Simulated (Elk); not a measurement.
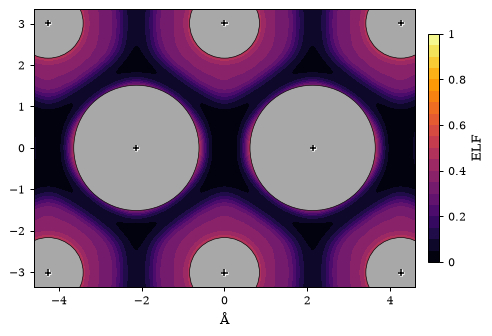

The ELF on a plane through atoms (crosses mark nuclei in the plane; grey discs cover the cores).

Method: Kohn-Sham DFT of a periodic cell, PBE, APW+lo converged in Elk.

Candidates:
A. TaRu, a = 3.05 Å, b = 3.05 Å, c = 3.39 Å, α = 90.00°, β = 90.00°, γ = 90.00°. Space group P4/mmm.
B. GaSb, a = 6.12 Å, b = 6.12 Å, c = 6.12 Å, α = 90.00°, β = 90.00°, γ = 90.00°. Space group F-43m.
C. CsAu, a = 4.26 Å, b = 4.26 Å, c = 4.26 Å, α = 90.00°, β = 90.00°, γ = 90.00°. Space group Pm-3m.

> Which system is this?

Candidate C: CsAu on the (110) plane of the conventional cell, which holds Au and Cs. Cs–Au (3.69 Å): the ELF is about 0.05 at the midpoint (no shared electron pair shows on this line).

Timing: 3 timed runs behind this (PBE single point; inputs of 2 atoms) took 32 s to 1.7 min of wall time each, on 4 threads of various AMD EPYC, Arm Neoverse and Intel Xeon processors. The hosts were shared with other jobs.
